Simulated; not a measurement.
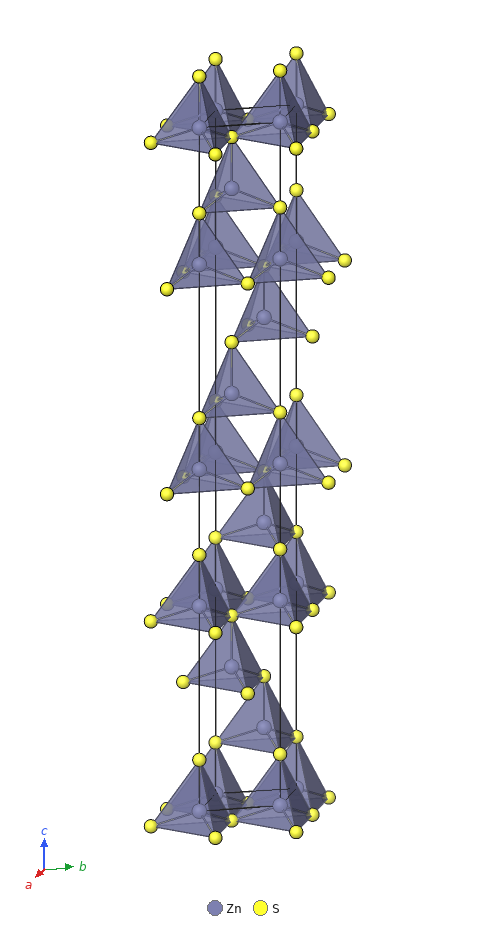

Drawn in the polyhedral manner and seen slightly off an axis. The edges of the conventional unit cell are marked. A few atoms beyond the faces are included.

ZnS, space group P6_3mc (No. 186), a = 3.809 Å, b = 3.809 Å, c = 31.132 Å, α = 90.00°, β = 90.00°, γ = 120.00°. Starting structure: a structure listed in the Materials Project. Earlier steps of the study may have refined or changed the cell and positions. It was the input of a calculation with the program.

This one geometry was computed with an electronic-structure code (DFT, plane waves, PAW) at four levels of theory: r2SCAN, PBE0, HSE06 and PBE. It was relaxed beforehand with r2SCAN.

Q: Which level gives the highest pressure at this volume, and what does that say about its equilibrium volume?

A: Highest: PBE (2.3 GPa), which points to the largest equilibrium volume. Lowest, with the smallest volume: r2SCAN (0.0 GPa). Levels within 0.5 GPa of each other can't be told apart.

Q: How does the band gap change with the level of theory?

A: PBE: a gap of 2.16 eV, direct; r2SCAN: a gap of 2.72 eV, direct; HSE06: a gap of 3.39 eV, direct; PBE0: a gap of 4.05 eV, direct.

Q: Collect the results in a table.

A:
| level | cutoff (eV) | k-mesh of the run's cell | gap (eV) | pressure (GPa) |
| --- | --- | --- | --- | --- |
| r2SCAN | 500 | 12×12×2 | 2.72 | 0.0 |
| PBE0 | 420 | 6×6×1 | 4.05 | 1.4 |
| HSE06 | 420 | 6×6×1 | 3.39 | 1.6 |
| PBE | 420 | 12×12×2 | 2.16 | 2.3 |

Gaps are taken on the k-mesh, the band path or extra points of each run.

Wall times with 20 atoms in the input: r2SCAN single point, 31 s; PBE band structure, 33 s; HSE06 single point, 3.9 min; PBE0 single point, 4.1 min. They ran on one NVIDIA H100 GPU, with 2 threads of AMD EPYC 7R13 (Zen 3). Each time covers all that its run computed. The hosts were shared, and the program was a development build.
